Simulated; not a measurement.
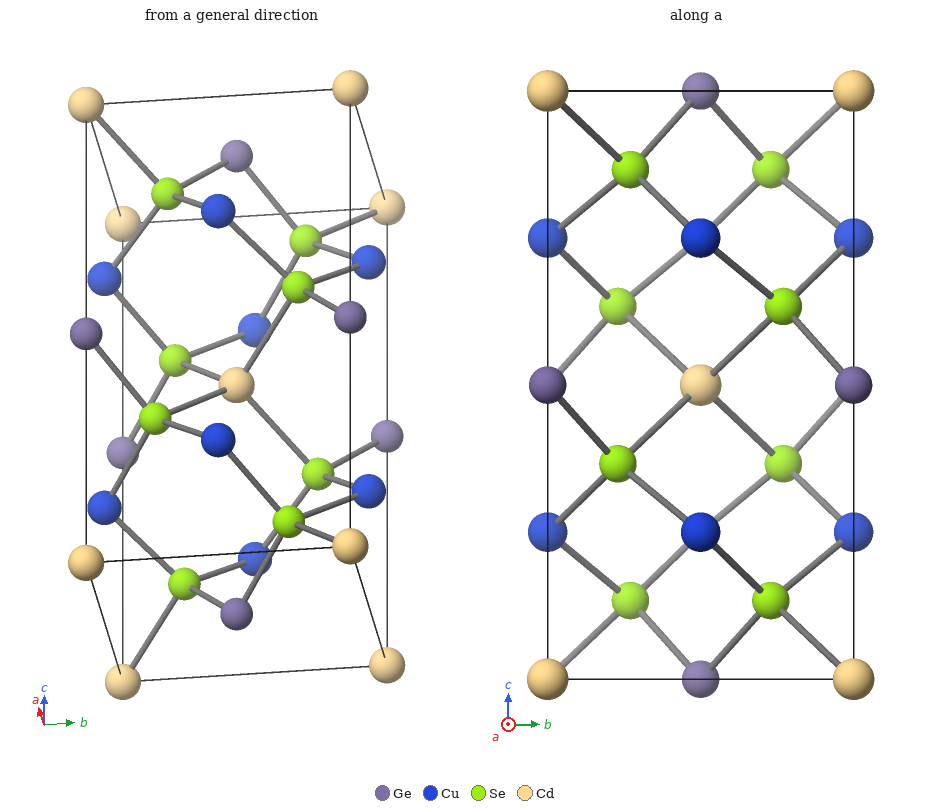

This ball-and-stick model is shown from a general direction and along the a axis. The lines enclose the conventional unit cell; boundary atoms appear with their images.

Cell constants: a = 5.75 Å, b = 5.75 Å, c = 11.05 Å, α = 90.00°, β = 90.00°, γ = 90.00°.

Contacts drawn as bonds: Cd–Se up to 3.34 Å, Cu–Se up to 3.04 Å, Ge–Se up to 3.00 Å (cut-off distances).

> Formula?

CdCu$_{2}$GeSe$_{4}$. The cell holds 2 Cd, 4 Cu, 2 Ge, 8 Se, counting shared atoms by their share.

> Determine the space group.

I-42m (No. 121), with Ge on 2b, Cu on 4d, Se on 8i and Cd on 2a.

> What lies around Cd?

Each Cd has four Se in a tetrahedral arrangement at about 2.6 Å.

> How far does the bonding extend?

The bonds build a three-dimensional framework.

The initial geometry was a structure as deposited in the Crystallography Open Database. Earlier steps of the study may have refined or changed the cell and positions. The program was used for an electronic-structure calculation on it.

Run time: the run behind this (8 atoms in its input) needed 96 s on 2 threads (processor not recorded). The program was a development build.
